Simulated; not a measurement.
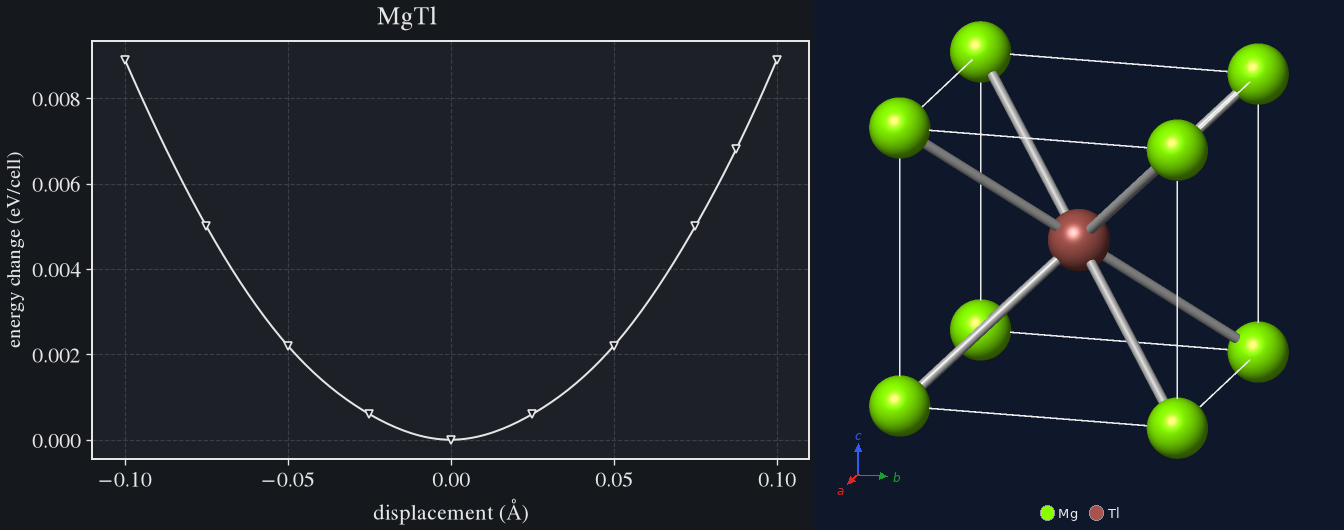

The figure shows the energy change against displacement for MgTl, space group Pm-3m (No. 221). The cell is drawn beside the plot.

Starting cell:
```xyz
2
Lattice="3.6350 0.0000 0.0000 0.0000 3.6350 0.0000 0.0000 0.0000 3.6350" Properties=species:S:1:pos:R:3 pbc="T T T"
Mg    0.0000    0.0000    0.0000
Tl    1.8175    1.8175    1.8175
```

Computed with an electronic-structure code: all atoms of one element of a crystal moved along a line, all else fixed, by plane-wave density functional theory with PAW datasets, free energies less that of the undisturbed cell; scalar-relativistic. Level: r2SCAN, no spin polarisation.

- wave cutoff: 500 eV
- k mesh: 14×14×14
- occupations: Gaussian
- smearing width: 0.15 eV
- k shift: (0, 0, 0) (mesh steps)
- start: as given
- moved element: Tl
- direction: (−0.5774, −0.5774, −0.5774) (Cartesian unit vector)

The points at displacement −0.075, −0.025, 0.05 and 0.1 follow from computed ones by symmetry.

**Is the starting structure at a minimum along this coordinate?**

Yes: the energy rises on both sides of the starting structure, which is therefore a minimum along this path.

**What does the calculation give for the harmonic force constant k (E = k x²/2 near the start)?**

1.77 eV/Å².

Caveats: reference crystal is not relaxed.

Timing: 6 of the runs behind this (r2SCAN single point; inputs of 2 atoms) needed 18 to 52 s of wall time each (median 52 s), on one thread of Arm Neoverse V1. Launch command: `dft run input.yaml --threads 1 --pin off --max-ram 2560MiB --backend cpu --events-out ev --progress --plain --runs-dir out`. The hosts were shared, and the program was a development build.
